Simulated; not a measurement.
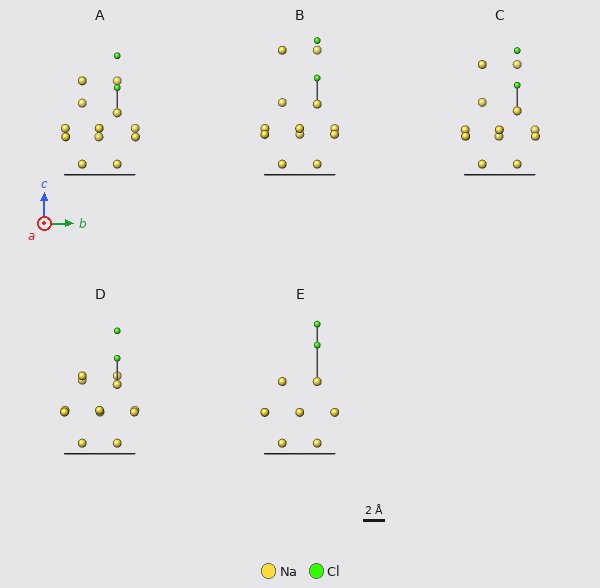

5 geometries from one constrained relaxation of a slab of composition Na6Cl (cut from the Im-3m phase), in shuffled order. A ball-and-stick model of the cell of the calculation, outlined in the plane, without the vacuum, seen along the a axis.

Case: 1 Cl2 a cell, upright, over a top Na site. The slab is the (1 1 0) face of Na with Cl2 on it. 4 atoms are held fixed.

Level of theory: DFT PBE+D3(BJ), scalar-relativistic, plane waves, PAW. Settings: plane-wave cutoff 420 eV; k-point mesh 3 × 3 × 1; occupations gaussian; smearing width 0.1 eV; no spin polarisation; dipole correction; atoms relaxed in a fixed cell; force threshold 0.04 eV/Å; at most 100 steps.

Put them in the order of the run, from the start to the converged end.

Answer. E, D, A, C, B. They are steps 0, 7, 15, 23, 33, at +2.865 eV per cell of the calculation, +1.756 eV per cell of the calculation, +0.711 eV per cell of the calculation, +0.106 eV per cell of the calculation relative to the last. The largest moves, 4.99 Å, are those of Na atoms. Largest moves by element: Na 4.99 Å, Cl 1.14 Å. The lattice vectors keep their values. Some distances before and after: Cl–Cl 1.998 → 3.571 Å, Cl–Na 3.480 → 2.493 Å. Near contacts open: Cl–Cl (2.00 → 3.57 Å). Over 31 accepted moves (33 points after the start) the energy falls by 2.865 eV per cell of the calculation. The largest force component left free by the constraints goes from 2.2 to 0.034 eV/Å. 2 steps only repeated the SCF at the same geometry. The forces were under the threshold at step 26 (counted from 0), but the run went on from there.

Limits of the set-up: the periodic images lie only 7.1 Å apart, so the values are limited by the cell's size.

Timing: the PBE+D3(BJ) relaxation behind this (14 atoms in its input) needed 6.9 min of wall time on 4 threads of Arm Neoverse V1, with a peak memory of 1.9 GiB. The command was `dft run input.yaml --threads 4 --pin off --max-ram 10240MiB --backend cpu --events-out ev --progress --plain --runs-dir out`. The host was shared with other jobs. The program was a development build.
